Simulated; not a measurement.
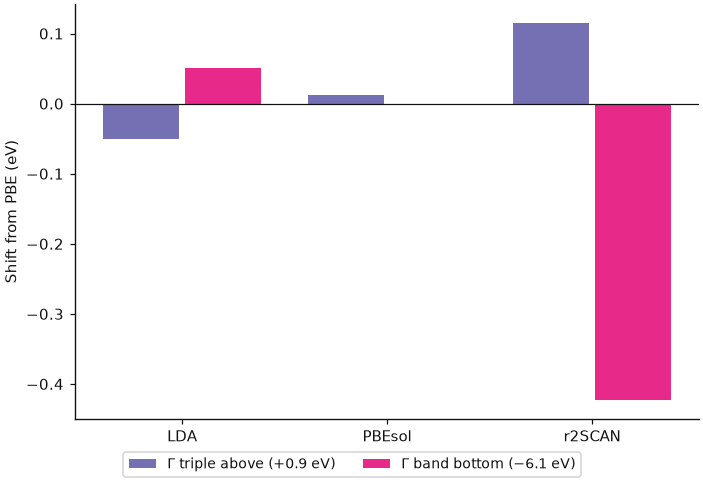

Levels near the Fermi level of fcc Ti, space group Fm-3m (No. 225), 1 atom in the primitive cell (cubic a = 4.060 Å), a metal, by four methods on one cell, as shifts from PBE. Each level is counted from the Fermi level of its run and named by k point, degeneracy (spin aside) and side; the legend gives its PBE energy; the band bottom is the lowest valence level above the core-like shells. The cell is at 4 GPa in PBE.

### Which method departs most from PBE, and how?

r2SCAN: it moves Γ triple above by +0.11 eV and Γ band bottom by −0.42 eV. At these levels the other methods stay within 0.05 eV of PBE.

### How does the occupied bandwidth compare?

The Fermi level lies 6.09 eV (LDA), 6.15 eV (PBE), 6.15 eV (PBEsol) and 6.57 eV (r2SCAN) above the band bottom.

```csv
method,Γ triple above (eV),Γ band bottom (eV)
LDA,0.87,−6.09
PBE,0.92,−6.15
PBEsol,0.94,−6.15
r2SCAN,1.04,−6.57
```

Settings. LDA: all-electron LAPW, 11×11×11 k mesh, Methfessel-Paxton smearing of 0.2 eV. PBE: all-electron LAPW, 11×11×11 k mesh, Gaussian smearing of 0.05 eV. PBEsol: all-electron LAPW, 11×11×11 k mesh, Gaussian smearing of 0.02 eV. r2SCAN: all-electron LAPW, 11×11×11 k mesh, Fermi-Dirac smearing of 0.05 eV. No run carries moments or holds spin-orbit coupling.

This isn't the form of Ti at room conditions, which is hcp. The meshes or smearings differ, which moves the Fermi levels by some hundredths of an eV or more.

Wall times: PBE single point, 2.9 s; PBEsol single point, 2.9 s; r2SCAN single point, 3.4 s; LDA band structure, 4 s. They ran on one thread of AMD EPYC 7R13 (Zen 3) or Arm Neoverse V1. Launch command: `dft run input.yaml --threads 1 --pin off --max-ram 3072MiB --backend cpu --events-out ev --progress --plain --runs-dir out`. Each time covers all that its run computed. The hosts were shared, and the program was a development build.
